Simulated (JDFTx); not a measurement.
# MgBr2: geometry relaxation (part 1 of 3)

- system: MgBr2 (P-3m1, 3 atoms in the cell)
- method: Kohn-Sham DFT of a periodic cell, LDA, PseudoDojo-SR-LDA-0.4.1-standard, no spin polarisation (JDFTx 1.7.0 (patched build))

The structure derives from an entry of the Crystallography Open Database.

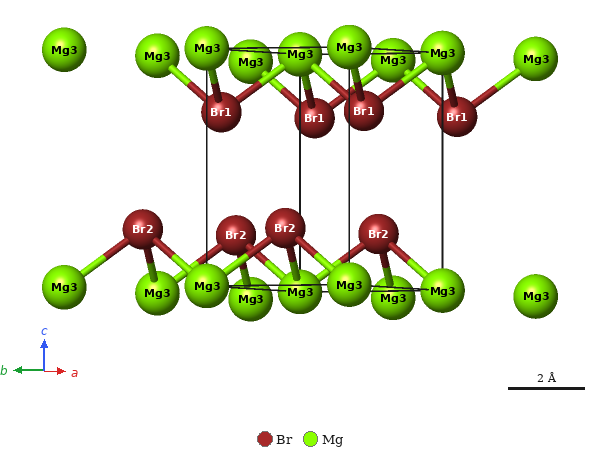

Fig. 1: The starting structure (ball-and-stick view of the cell of the calculation, repeated 2 × 2 × 1, seen at an oblique angle; atoms are numbered from 1 in the order of the input).

The input
```
lattice Hexagonal 7.1998565348 11.8296855402
coords-type Lattice
ion Br     0.6666666667     0.3333333333     0.7500000000 1
ion Br     0.3333333333     0.6666666667     0.2500000000 1
ion Mg     0.0000000000     0.0000000000     0.0000000000 1

ion-species pseudo/Br.upf
ion-species pseudo/Mg.upf
elec-cutoff 42 336
elec-ex-corr lda-PW
kpoint-folding 6 6 4
elec-smearing Fermi 0.0018374661
elec-n-bands 18
electronic-SCF nIterations 100 energyDiffThreshold 1e-09
electronic-minimize nIterations 30 energyDiffThreshold 1e-7
forces-output-coords Cartesian
lattice-minimize nIterations 40 energyDiffThreshold 1e-6

dump-name run.$VAR
dump End Ecomponents EigStats BandEigs Kpoints Forces Stress
```

Run on 2 threads of Arm Neoverse V1, 24 GiB of memory available, shared host.

Run as:
```bash
jdftx -c 2 -i MgBr2.in -o MgBr2.out
```

What the program printed
```
*************** JDFTx 1.7.0 (patched build) ***************

Input parsed successfully to the following command list (including defaults):
[... the input with its defaults ...]

---------- Setting up symmetries ----------

Found 24 point-group symmetries of the bravais lattice
Found 12 space-group symmetries with basis
Applied RMS atom displacement 3.39405e-10 bohrs to make symmetries exact.

---------- Initializing the Grid ----------
R =
[      7.19986     -3.59993            0  ]
[            0      6.23526            0  ]
[            0            0      11.8297  ]
unit cell volume = 531.07
G =
[   0.872682   0.503843         -0  ]
[          0    1.00769          0  ]
[          0         -0   0.531137  ]
Minimum fftbox size, Smin = [  60  60  100  ]
Chosen fftbox size, S = [  60  60  100  ]

---------- Initializing tighter grid for wavefunction operations ----------
R =
[      7.19986     -3.59993            0  ]
[            0      6.23526            0  ]
[            0            0      11.8297  ]
unit cell volume = 531.07
G =
[   0.872682   0.503843         -0  ]
[          0    1.00769          0  ]
[          0         -0   0.531137  ]
Minimum fftbox size, Smin = [  44  44  72  ]
Chosen fftbox size, S = [  48  48  72  ]

---------- Exchange Correlation functional ----------
Initalized Slater LDA exchange.
Initalized Perdew-Wang LDA correlation.

---------- Setting up pseudopotentials ----------
Width of ionic core gaussian charges (only for fluid interactions / plotting) set to 0

Reading pseudopotential file 'pseudo/Br.upf':
  'Br' pseudopotential, 'SLA  PW   NOGX NOGC' functional
  Generated using ONCVPSP code by D. R. Hamann
  7 valence electrons, 2 orbitals, 6 projectors, 1001 radial grid points, with lMax = 2
    4S    l: 0   occupation:  2.0   eigenvalue: -0.746748
    4P    l: 1   occupation:  5.0   eigenvalue: -0.294086
  Core radius for overlap checks: 1.88 bohrs.

Reading pseudopotential file 'pseudo/Mg.upf':
  'Mg' pseudopotential, 'SLA  PW   NOGX NOGC' functional
  Generated using ONCVPSP code by D. R. Hamann
  10 valence electrons, 3 orbitals, 4 projectors, 1001 radial grid points, with lMax = 1
    2S    l: 0   occupation:  2.0   eigenvalue: -2.914109
    2P    l: 1   occupation:  6.0   eigenvalue: -1.717148
    3S    l: 0   occupation:  2.0   eigenvalue: -0.175731
  Core radius for overlap checks: 1.50 bohrs.

Initialized 2 species with 3 total atoms.

Folded 1 k-points by 6x6x4 to 144 k-points.

---------- Setting up k-points, bands, fillings ----------
Reduced to 24 k-points under symmetry.
Computing the number of bands and number of electrons
Calculating initial fillings.
nElectrons:  24.000000   nBands: 18   nStates: 24

----- Setting up reduced wavefunction bases (one per k-point) -----
average nbasis = 6904.507 , ideal nbasis = 6904.297

---------- Setting up ewald sum ----------
Optimum gaussian width for ewald sums = 2.690133 bohr.
Real space sum over 1521 unit cells with max indices [  6  6  4  ]
Reciprocal space sum over 2873 terms with max indices [  6  6  8  ]

---------- Allocating electronic variables ----------
Initializing wave functions:  linear combination of atomic orbitals
Note: number of bands (18) exceeds available atomic orbitals (13)
Br pseudo-atom occupations:   s ( 2 )  p ( 5 )
Mg pseudo-atom occupations:   s ( 2 2 )  p ( 6 )
	FillingsUpdate:  mu: +0.201655412  nElectrons: 24.000000
LCAOMinimize: Iter:   0  F: -86.5650443864624606  |grad|_K:  3.694e-03  alpha:  1.000e+00
	FillingsUpdate:  mu: +0.179205083  nElectrons: 24.000000
LCAOMinimize: Iter:   1  F: -86.6011555629847578  |grad|_K:  1.130e-04  alpha:  6.180e-01  linmin: -7.712e-02  cgtest:  2.678e-01
LCAOMinimize: Encountered beta<0, resetting CG.
	FillingsUpdate:  mu: +0.178442520  nElectrons: 24.000000
LCAOMinimize: Iter:   2  F: -86.6011957159579993  |grad|_K:  9.693e-06  alpha:  8.101e-01  linmin:  1.214e-02  cgtest: -6.045e-02
	FillingsUpdate:  mu: +0.178494714  nElectrons: 24.000000
LCAOMinimize: Iter:   3  F: -86.6011959533300058  |grad|_K:  1.654e-06  alpha:  6.555e-01  linmin:  2.592e-05  cgtest:  5.298e-02
	FillingsUpdate:  mu: +0.178497299  nElectrons: 24.000000
LCAOMinimize: Iter:   4  F: -86.6011959626791992  |grad|_K:  6.995e-08  alpha:  8.787e-01  linmin: -2.220e-04  cgtest: -2.458e-03
LCAOMinimize: Converged (|Delta F|<1.000000e-06 for 2 iters).

--------- Lattice Minimization ---------

-------- Electronic minimization -----------
Will mix electronic density at each iteration.
	FillingsUpdate:  mu: +0.178497299  nElectrons: 24.000000
	FillingsUpdate:  mu: +0.170468778  nElectrons: 24.000000
SCF: Cycle:  0   F: -86.578746134427831   dF: +2.245e-02   |Residual|: 1.619e-01   |deigs|: 1.450e-01
	FillingsUpdate:  mu: +0.149673766  nElectrons: 24.000000
SCF: Cycle:  1   F: -86.692528625694919   dF: -1.138e-01   |Residual|: 5.074e-02   |deigs|: 2.463e-02
	FillingsUpdate:  mu: +0.143049623  nElectrons: 24.000000
SCF: Cycle:  2   F: -86.713390628439512   dF: -2.086e-02   |Residual|: 1.703e-02   |deigs|: 1.367e-02
	FillingsUpdate:  mu: +0.145585836  nElectrons: 24.000000
SCF: Cycle:  3   F: -86.714315127869810   dF: -9.245e-04   |Residual|: 5.351e-03   |deigs|: 4.410e-03
	FillingsUpdate:  mu: +0.146023317  nElectrons: 24.000000
SCF: Cycle:  4   F: -86.714405156526084   dF: -9.003e-05   |Residual|: 2.535e-03   |deigs|: 1.799e-03
	FillingsUpdate:  mu: +0.146182221  nElectrons: 24.000000
SCF: Cycle:  5   F: -86.714407534204213   dF: -2.378e-06   |Residual|: 4.497e-04   |deigs|: 5.651e-04
	FillingsUpdate:  mu: +0.146263653  nElectrons: 24.000000
SCF: Cycle:  6   F: -86.714407859298234   dF: -3.251e-07   |Residual|: 1.736e-04   |deigs|: 7.731e-05
	FillingsUpdate:  mu: +0.146237412  nElectrons: 24.000000
SCF: Cycle:  7   F: -86.714407901172990   dF: -4.187e-08   |Residual|: 7.999e-05   |deigs|: 3.391e-05
	FillingsUpdate:  mu: +0.146249202  nElectrons: 24.000000
SCF: Cycle:  8   F: -86.714407912728660   dF: -1.156e-08   |Residual|: 1.328e-05   |deigs|: 1.114e-05
	FillingsUpdate:  mu: +0.146249197  nElectrons: 24.000000
SCF: Cycle:  9   F: -86.714407915084919   dF: -2.356e-09   |Residual|: 5.523e-06   |deigs|: 6.187e-06
	FillingsUpdate:  mu: +0.146249068  nElectrons: 24.000000
SCF: Cycle: 10   F: -86.714407915852632   dF: -7.677e-10   |Residual|: 3.096e-06   |deigs|: 4.374e-06
	FillingsUpdate:  mu: +0.146248704  nElectrons: 24.000000
SCF: Cycle: 11   F: -86.714407916059912   dF: -2.073e-10   |Residual|: 7.985e-07   |deigs|: 3.157e-06
SCF: Converged (|Delta E|<1.000000e-09 for 2 iters).

Setting wave functions to eigenvectors of Hamiltonian
# Lattice vectors:
R =
[      7.19986     -3.59993            0  ]
[            0      6.23526            0  ]
[            0            0      11.8297  ]
unit cell volume = 531.07

# Strain tensor in Cartesian coordinates:
[            0            0            0  ]
[            0            0            0  ]
[            0            0            0  ]

# Stress tensor in Cartesian coordinates [Eh/a0^3]:
[  7.67101e-05            0            0  ]
[            0  7.67101e-05            0  ]
[            0            0  0.000112639  ]

# Ionic positions in lattice coordinates:
ion Br   0.666666666666667   0.333333333333333   0.750000000000000 1
ion Br   0.333333333333333   0.666666666666667   0.250000000000000 1
ion Mg   0.000000000000000  -0.000000000000000   0.000000000000000 1

# Forces in Cartesian coordinates:
force Br   0.000000000000000  -0.000000000000000   0.009490485518691 1
force Br  -0.000000000000000   0.000000000000000  -0.009490485518690 1
force Mg  -0.000000000000000   0.000000000000000   0.000000000000000 1

# Energy components:
   Eewald =      -44.9801513104326887
       EH =       30.6224069186823940
     Eloc =      -87.5933403357869622
      Enl =      -13.5527405968239805
      Exc =      -18.0669192838980379
 Exc_core =        4.2959791825326912
       KE =       42.5603575096666589
-------------------------------------
     Etot =      -86.7144079160599119
       TS =        0.0000000000000039
-------------------------------------
        F =      -86.7144079160599119

LatticeMinimize: Iter:   0  F: -86.714407916059912  |grad|_K:  1.689e-02

#--- Lowdin population analysis ---
# oxidation-state Br -0.595 -0.595
# oxidation-state Mg +1.396

-------- Electronic minimization -----------
Will mix electronic density at each iteration.
	FillingsUpdate:  mu: +0.146248704  nElectrons: 24.000000
	FillingsUpdate:  mu: +0.146845267  nElectrons: 24.000000
SCF: Cycle:  0   F: -86.714674025588749   dF: -1.116e-06   |Residual|: 1.196e-03   |deigs|: 7.448e-06
	FillingsUpdate:  mu: +0.146928346  nElectrons: 24.000000
SCF: Cycle:  1   F: -86.714680468326762   dF: -6.443e-06   |Residual|: 5.216e-04   |deigs|: 1.675e-04
	FillingsUpdate:  mu: +0.146949896  nElectrons: 24.000000
SCF: Cycle:  2   F: -86.714682519269189   dF: -2.051e-06   |Residual|: 1.791e-04   |deigs|: 1.326e-04
	FillingsUpdate:  mu: +0.146924708  nElectrons: 24.000000
SCF: Cycle:  3   F: -86.714682521470479   dF: -2.201e-09   |Residual|: 7.161e-05   |deigs|: 1.791e-05
	FillingsUpdate:  mu: +0.146915046  nElectrons: 24.000000
SCF: Cycle:  4   F: -86.714682566552113   dF: -4.508e-08   |Residual|: 3.811e-05   |deigs|: 3.372e-05
	FillingsUpdate:  mu: +0.146917895  nElectrons: 24.000000
SCF: Cycle:  5   F: -86.714682568830298   dF: -2.278e-09   |Residual|: 8.876e-06   |deigs|: 7.119e-06
	FillingsUpdate:  mu: +0.146915698  nElectrons: 24.000000
SCF: Cycle:  6   F: -86.714682569314618   dF: -4.843e-10   |Residual|: 5.527e-06   |deigs|: 2.860e-06
	FillingsUpdate:  mu: +0.146915398  nElectrons: 24.000000
SCF: Cycle:  7   F: -86.714682569384053   dF: -6.943e-11   |Residual|: 1.767e-06   |deigs|: 6.051e-07
SCF: Converged (|Delta E|<1.000000e-09 for 2 iters).

Setting wave functions to eigenvectors of Hamiltonian
LatticeMinimize: 	Wolfe criterion not satisfied: alpha: 1  (E-E0)/|gdotd0|: -0.962624  gdotd/gdotd0: 0.925535 (taking cubic step)

-------- Electronic minimization -----------
Will mix electronic density at each iteration.
	FillingsUpdate:  mu: +0.146915398  nElectrons: 24.000000
	FillingsUpdate:  mu: +0.148172630  nElectrons: 24.000000
SCF: Cycle:  0   F: -86.715133845337803   dF: -5.794e-06   |Residual|: 2.395e-03   |deigs|: 2.437e-05
	FillingsUpdate:  mu: +0.148303788  nElectrons: 24.000000
SCF: Cycle:  1   F: -86.715158720235138   dF: -2.487e-05   |Residual|: 1.031e-03   |deigs|: 3.303e-04
	FillingsUpdate:  mu: +0.148340464  nElectrons: 24.000000
SCF: Cycle:  2   F: -86.715166610834146   dF: -7.891e-06   |Residual|: 3.562e-04   |deigs|: 2.587e-04
	FillingsUpdate:  mu: +0.148289660  nElectrons: 24.000000
SCF: Cycle:  3   F: -86.715166608279077   dF: +2.555e-09   |Residual|: 1.434e-04   |deigs|: 3.425e-05
	FillingsUpdate:  mu: +0.148278822  nElectrons: 24.000000
SCF: Cycle:  4   F: -86.715166792979119   dF: -1.847e-07   |Residual|: 7.348e-05   |deigs|: 6.475e-05
	FillingsUpdate:  mu: +0.148280616  nElectrons: 24.000000
SCF: Cycle:  5   F: -86.715166803560606   dF: -1.058e-08   |Residual|: 2.020e-05   |deigs|: 1.099e-05
	FillingsUpdate:  mu: +0.148277662  nElectrons: 24.000000
SCF: Cycle:  6   F: -86.715166803907124   dF: -3.465e-10   |Residual|: 9.810e-06   |deigs|: 3.352e-06
	FillingsUpdate:  mu: +0.148277533  nElectrons: 24.000000
SCF: Cycle:  7   F: -86.715166804153839   dF: -2.467e-10   |Residual|: 3.494e-06   |deigs|: 9.379e-07
SCF: Converged (|Delta E|<1.000000e-09 for 2 iters).

Setting wave functions to eigenvectors of Hamiltonian
# Lattice vectors:
R =
[      7.18644     -3.59322            0  ]
[            0      6.22364            0  ]
[            0            0      11.7973  ]
unit cell volume = 527.646

# Strain tensor in Cartesian coordinates:
[  -0.00186285            0            0  ]
[            0  -0.00186285            0  ]
[            0            0  -0.00273482  ]

# Stress tensor in Cartesian coordinates [Eh/a0^3]:
[  6.27462e-05            0            0  ]
[            0  6.27462e-05            0  ]
[            0            0  8.80917e-05  ]

# Ionic positions in lattice coordinates:
ion Br   0.666666666666667   0.333333333333333   0.752408245425463 1
ion Br   0.333333333333333   0.666666666666667   0.247591754574536 1
ion Mg   0.000000000000000  -0.000000000000000   0.000000000000000 1

# Forces in Cartesian coordinates:
force Br   0.000000000000000   0.000000000000000   0.007197909962714 1
force Br   0.000000000000000   0.000000000000000  -0.007197909962714 1
force Mg  -0.000000000000000   0.000000000000000  -0.000000000000000 1

# Energy components:
   Eewald =      -44.8743460699640053
       EH =       30.7794693198525700
     Eloc =      -87.8686722447835820
      Enl =      -13.5523365495512014
      Exc =      -18.0744679330268347
 Exc_core =        4.2959791770537281
       KE =       42.5792074962654823
-------------------------------------
     Etot =      -86.7151668041538386
       TS =        0.0000000000000039
-------------------------------------
        F =      -86.7151668041538386

LatticeMinimize: Iter:   1  F: -86.715166804153839  |grad|_K:  1.304e-02  alpha:  3.000e+00  linmin: -2.446e-01

#--- Lowdin population analysis ---
# oxidation-state Br -0.597 -0.597
# oxidation-state Mg +1.398

-------- Electronic minimization -----------
Will mix electronic density at each iteration.
	FillingsUpdate:  mu: +0.148277533  nElectrons: 24.000000
	FillingsUpdate:  mu: +0.154544274  nElectrons: 24.000000
SCF: Cycle:  0   F: -86.630072656914393   dF: +3.416e-02   |Residual|: 1.206e-01   |deigs|: 4.471e-03
	FillingsUpdate:  mu: +0.150439683  nElectrons: 24.000000
SCF: Cycle:  1   F: -86.693712439135140   dF: -6.364e-02   |Residual|: 5.578e-02   |deigs|: 1.197e-02
	FillingsUpdate:  mu: +0.152268727  nElectrons: 24.000000
SCF: Cycle:  2   F: -86.715771855473832   dF: -2.206e-02   |Residual|: 1.838e-02   |deigs|: 1.063e-02
	FillingsUpdate:  mu: +0.154250299  nElectrons: 24.000000
SCF: Cycle:  3   F: -86.715934644882097   dF: -1.628e-04   |Residual|: 6.915e-03   |deigs|: 1.942e-03
	FillingsUpdate:  mu: +0.155248695  nElectrons: 24.000000
SCF: Cycle:  4   F: -86.716202499270764   dF: -2.679e-04   |Residual|: 2.953e-03   |deigs|: 2.524e-03
	FillingsUpdate:  mu: +0.155117856  nElectrons: 24.000000
SCF: Cycle:  5   F: -86.716205518650881   dF: -3.019e-06   |Residual|: 7.295e-04   |deigs|: 4.173e-04
	FillingsUpdate:  mu: +0.155256480  nElectrons: 24.000000
SCF: Cycle:  6   F: -86.716206067464512   dF: -5.488e-07   |Residual|: 2.715e-04   |deigs|: 9.378e-05
	FillingsUpdate:  mu: +0.155296262  nElectrons: 24.000000
SCF: Cycle:  7   F: -86.716206206137230   dF: -1.387e-07   |Residual|: 1.037e-04   |deigs|: 4.142e-05
	FillingsUpdate:  mu: +0.155283148  nElectrons: 24.000000
SCF: Cycle:  8   F: -86.716206260009244   dF: -5.387e-08   |Residual|: 6.565e-05   |deigs|: 1.948e-05
	FillingsUpdate:  mu: +0.155285488  nElectrons: 24.000000
SCF: Cycle:  9   F: -86.716206267086505   dF: -7.077e-09   |Residual|: 1.095e-05   |deigs|: 3.953e-06
	FillingsUpdate:  mu: +0.155287869  nElectrons: 24.000000
SCF: Cycle: 10   F: -86.716206268060191   dF: -9.737e-10   |Residual|: 6.509e-06   |deigs|: 4.922e-06
	FillingsUpdate:  mu: +0.155287708  nElectrons: 24.000000
SCF: Cycle: 11   F: -86.716206268624234   dF: -5.640e-10   |Residual|: 3.069e-06   |deigs|: 6.154e-06
SCF: Converged (|Delta E|<1.000000e-09 for 2 iters).

Setting wave functions to eigenvectors of Hamiltonian
# Lattice vectors:
R =
[      7.14359      -3.5718            0  ]
[            0      6.18653            0  ]
[            0            0      11.7096  ]
unit cell volume = 517.496

# Strain tensor in Cartesian coordinates:
[  -0.00781477            0            0  ]
[            0  -0.00781477            0  ]
[            0            0   -0.0101493  ]

# Stress tensor in Cartesian coordinates [Eh/a0^3]:
[  1.81627e-05            0            0  ]
[            0  1.81627e-05            0  ]
[            0            0   1.9974e-05  ]
```
